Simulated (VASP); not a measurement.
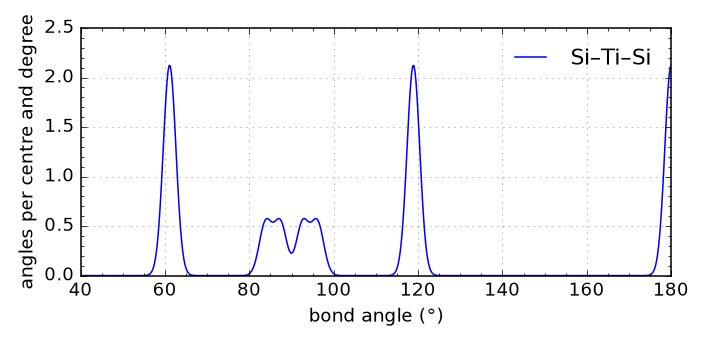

Bond-angle distributions computed from the structure of TiSi; each angle is a Gaussian of σ = 1.5°. Bonds counted: Si–Ti up to 3.31 Å. Basis of the simulation: a cell listed in the Materials Project, as set up for an electronic-structure calculation.

Question: Give the groups of angles for each curve.

Answer: Si–Ti–Si: 61° (8 per centre); 84–87° (4 per centre); 93–96° (4 per centre); 119° (8 per centre); 180° (4 per centre)

The structure has space group Cmmm (No. 65); other forms of this composition would give other results.

Run time: the PBE single point behind this (2 atoms in its input) took 17 s on one MPI rank of Intel Xeon 6975P-C (Granite Rapids). Launch command: `mpirun -np 1 vasp_std > vasp.out`. The host was shared, so the time is rough.
